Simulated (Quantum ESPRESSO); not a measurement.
## Electronic-structure run of MnPd (part 2 of 2)

Continued. System: MnPd (P4/mmm, 2 atoms in the cell). Method: Kohn-Sham DFT of a periodic cell, LDA, GBRV 1.5 LDA, spin-polarised (Quantum ESPRESSO 7.5); cutoff 612.26 eV, 9×9×8 k-mesh, fermi-dirac of 0.05 eV, collinear spins. The structure derives from an entry of the Crystallography Open Database.

Geometry of the input (Å; fractional positions):
```
2.8770  0.0000  0.0000
0.0000  2.8770  0.0000
0.0000  0.0000  3.5850
Pd 0.5000  0.5000  0.5000
Mn 0.0000  0.0000  0.0000
```

Output, continued
```
        k(   51) = (   0.3269932   0.4904898   0.0000000), wk =   0.0123457
        k(   52) = (   0.3269932   0.4904898   0.1476087), wk =   0.0246914
        k(   53) = (   0.3269932   0.4904898   0.2952174), wk =   0.0246914
        k(   54) = (   0.3269932   0.4904898   0.4428261), wk =   0.0246914
        k(   55) = (   0.3269932   0.4904898  -0.5904348), wk =   0.0123457
        k(   56) = (   0.3269932   0.6539864   0.0000000), wk =   0.0123457
        k(   57) = (   0.3269932   0.6539864   0.1476087), wk =   0.0246914
        k(   58) = (   0.3269932   0.6539864   0.2952174), wk =   0.0246914
        k(   59) = (   0.3269932   0.6539864   0.4428261), wk =   0.0246914
        k(   60) = (   0.3269932   0.6539864  -0.5904348), wk =   0.0123457
        k(   61) = (   0.4904898   0.4904898   0.0000000), wk =   0.0061728
        k(   62) = (   0.4904898   0.4904898   0.1476087), wk =   0.0123457
        k(   63) = (   0.4904898   0.4904898   0.2952174), wk =   0.0123457
        k(   64) = (   0.4904898   0.4904898   0.4428261), wk =   0.0123457
        k(   65) = (   0.4904898   0.4904898  -0.5904348), wk =   0.0061728
        k(   66) = (   0.4904898   0.6539864   0.0000000), wk =   0.0123457
        k(   67) = (   0.4904898   0.6539864   0.1476087), wk =   0.0246914
        k(   68) = (   0.4904898   0.6539864   0.2952174), wk =   0.0246914
        k(   69) = (   0.4904898   0.6539864   0.4428261), wk =   0.0246914
        k(   70) = (   0.4904898   0.6539864  -0.5904348), wk =   0.0123457
        k(   71) = (   0.6539864   0.6539864   0.0000000), wk =   0.0061728
        k(   72) = (   0.6539864   0.6539864   0.1476087), wk =   0.0123457
        k(   73) = (   0.6539864   0.6539864   0.2952174), wk =   0.0123457
        k(   74) = (   0.6539864   0.6539864   0.4428261), wk =   0.0123457
        k(   75) = (   0.6539864   0.6539864  -0.5904348), wk =   0.0061728

     Dense  grid:    23053 G-vectors     FFT dimensions: (  36,  36,  45)

     Smooth grid:     8169 G-vectors     FFT dimensions: (  24,  24,  30)

     Check: negative core charge=   -0.000011
     Generating pointlists ...
     new r_m :   0.2642 (alat units)  2.1136 (a.u.) for type    1
     new r_m :   0.2642 (alat units)  2.1136 (a.u.) for type    2

     Initial potential from superposition of free atoms

     starting charge      29.9999, renormalised to      31.0000

     negative rho (up, down):  3.687E-02 3.695E-02
     Starting wfcs are   25 randomized atomic wfcs +    1 random wfcs

     Self-consistent Calculation

     iteration #  1     ecut=    45.00 Ry     beta= 0.30
     Davidson diagonalization with overlap
     ethr =  1.00E-02,  avg # of iterations =  4.6

     negative rho (up, down):  3.653E-02 3.665E-02

     total energy              =    -408.93141809 Ry
     estimated scf accuracy    <       4.19835750 Ry

     total magnetization       =     2.61 Bohr mag/cell
     absolute magnetization    =     2.79 Bohr mag/cell

     iteration #  2     ecut=    45.00 Ry     beta= 0.30
     Davidson diagonalization with overlap
     ethr =  1.00E-02,  avg # of iterations =  2.0

     negative rho (up, down):  3.705E-02 3.714E-02

     total energy              =    -409.47158391 Ry
     estimated scf accuracy    <       3.54319989 Ry

     total magnetization       =     2.75 Bohr mag/cell
     absolute magnetization    =     2.78 Bohr mag/cell

     iteration #  3     ecut=    45.00 Ry     beta= 0.30
     Davidson diagonalization with overlap
     ethr =  1.00E-02,  avg # of iterations =  1.0

     negative rho (up, down):  3.721E-02 3.716E-02

     total energy              =    -409.94999830 Ry
     estimated scf accuracy    <       0.15064390 Ry

     total magnetization       =     4.05 Bohr mag/cell
     absolute magnetization    =     4.08 Bohr mag/cell

     iteration #  4     ecut=    45.00 Ry     beta= 0.30
     Davidson diagonalization with overlap
     ethr =  4.86E-04,  avg # of iterations =  1.7

     negative rho (up, down):  3.740E-02 3.723E-02

     total energy              =    -409.97159854 Ry
     estimated scf accuracy    <       0.01729316 Ry

     total magnetization       =     4.19 Bohr mag/cell
     absolute magnetization    =     4.21 Bohr mag/cell

     iteration #  5     ecut=    45.00 Ry     beta= 0.30
     Davidson diagonalization with overlap
     ethr =  5.58E-05,  avg # of iterations =  1.8

     negative rho (up, down):  3.780E-02 3.740E-02

     total energy              =    -409.97506068 Ry
     estimated scf accuracy    <       0.00472705 Ry

     total magnetization       =     4.21 Bohr mag/cell
     absolute magnetization    =     4.24 Bohr mag/cell

     iteration #  6     ecut=    45.00 Ry     beta= 0.30
     Davidson diagonalization with overlap
     ethr =  1.52E-05,  avg # of iterations =  2.0

     negative rho (up, down):  3.781E-02 3.739E-02

     total energy              =    -409.97572757 Ry
     estimated scf accuracy    <       0.00063138 Ry

     total magnetization       =     4.30 Bohr mag/cell
     absolute magnetization    =     4.35 Bohr mag/cell

     iteration #  7     ecut=    45.00 Ry     beta= 0.30
     Davidson diagonalization with overlap
     ethr =  2.04E-06,  avg # of iterations =  2.6

     negative rho (up, down):  3.786E-02 3.743E-02

     total energy              =    -409.97586681 Ry
     estimated scf accuracy    <       0.00042338 Ry

     total magnetization       =     4.32 Bohr mag/cell
     absolute magnetization    =     4.36 Bohr mag/cell

     iteration #  8     ecut=    45.00 Ry     beta= 0.30
     Davidson diagonalization with overlap
     ethr =  1.37E-06,  avg # of iterations =  1.1

     negative rho (up, down):  3.788E-02 3.743E-02

     total energy              =    -409.97589455 Ry
     estimated scf accuracy    <       0.00008823 Ry

     total magnetization       =     4.33 Bohr mag/cell
     absolute magnetization    =     4.37 Bohr mag/cell

     iteration #  9     ecut=    45.00 Ry     beta= 0.30
     Davidson diagonalization with overlap
     ethr =  2.85E-07,  avg # of iterations =  1.0

     negative rho (up, down):  3.788E-02 3.743E-02

     total energy              =    -409.97590381 Ry
     estimated scf accuracy    <       0.00001108 Ry

     total magnetization       =     4.33 Bohr mag/cell
     absolute magnetization    =     4.38 Bohr mag/cell

     iteration # 10     ecut=    45.00 Ry     beta= 0.30
     Davidson diagonalization with overlap
     ethr =  3.57E-08,  avg # of iterations =  1.0

     negative rho (up, down):  3.788E-02 3.743E-02

     total energy              =    -409.97590450 Ry
     estimated scf accuracy    <       0.00000131 Ry

     total magnetization       =     4.34 Bohr mag/cell
     absolute magnetization    =     4.38 Bohr mag/cell

     iteration # 11     ecut=    45.00 Ry     beta= 0.30
     Davidson diagonalization with overlap
     ethr =  4.22E-09,  avg # of iterations =  1.7

     negative rho (up, down):  3.788E-02 3.743E-02

     total energy              =    -409.97590468 Ry
     estimated scf accuracy    <       0.00000010 Ry

     total magnetization       =     4.34 Bohr mag/cell
     absolute magnetization    =     4.38 Bohr mag/cell

     iteration # 12     ecut=    45.00 Ry     beta= 0.30
     Davidson diagonalization with overlap
     ethr =  3.16E-10,  avg # of iterations =  1.7

     negative rho (up, down):  3.788E-02 3.743E-02

     total energy              =    -409.97590470 Ry
     estimated scf accuracy    <          2.5E-09 Ry

     total magnetization       =     4.34 Bohr mag/cell
     absolute magnetization    =     4.38 Bohr mag/cell

     iteration # 13     ecut=    45.00 Ry     beta= 0.30
     Davidson diagonalization with overlap
     ethr =  7.95E-12,  avg # of iterations =  2.0

     negative rho (up, down):  3.788E-02 3.743E-02

     Magnetic moment per site  (integrated on atomic sphere of radius R)
     atom   1 (R=0.264)  charge= 14.3798  magn=  0.3679
     atom   2 (R=0.264)  charge= 13.5589  magn=  3.8256

     End of self-consistent calculation

     Number of k-points >= 100: set verbosity='high' to print the bands.

     the Fermi energy is    16.3993 ev

!    total energy              =    -409.97590470 Ry
     estimated scf accuracy    <          8.2E-11 Ry
     smearing contrib. (-TS)   =      -0.00061109 Ry
     internal energy E=F+TS    =    -409.97529361 Ry

     The total energy is F=E-TS. E is the sum of the following terms:
     one-electron contribution =    -146.51999871 Ry
     hartree contribution      =      92.99662377 Ry
     xc contribution           =     -57.43953357 Ry
     ewald contribution        =    -299.01238511 Ry

     total magnetization       =     4.34 Bohr mag/cell
     absolute magnetization    =     4.38 Bohr mag/cell

     convergence has been achieved in  13 iterations

     negative rho (up, down):  3.788E-02 3.743E-02

     Forces acting on atoms (cartesian axes, Ry/au):

     atom    1 type  1   force =     0.00000000    0.00000000    0.00000000
     atom    2 type  2   force =     0.00000000    0.00000000    0.00000000

     Total force =     0.000000     Total SCF correction =     0.000000

     Computing stress (Cartesian axis) and pressure

     negative rho (up, down):  3.788E-02 3.743E-02
          total   stress  (Ry/bohr**3)                   (kbar)     P=     -104.72
  -0.00061079   0.00000000   0.00000000          -89.85        0.00        0.00
   0.00000000  -0.00061079   0.00000000            0.00      -89.85        0.00
   0.00000000   0.00000000  -0.00091398            0.00        0.00     -134.45

=------------------------------------------------------------------------------=
   JOB DONE.
=------------------------------------------------------------------------------=
```

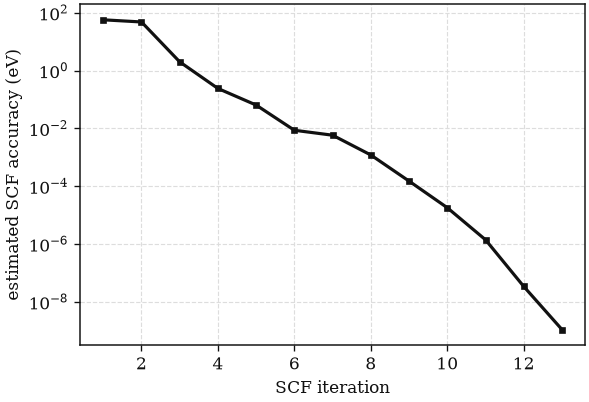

**Figure 1.** Convergence of the self-consistent field: estimated SCF accuracy against the iteration. The field takes 13 iterations in all.

The LDA band structure behind this (2 atoms in its input) took 2.7 min (wall time) on one thread of Intel Xeon Platinum 8259CL (Skylake/Cascade Lake). The host was shared with other jobs.
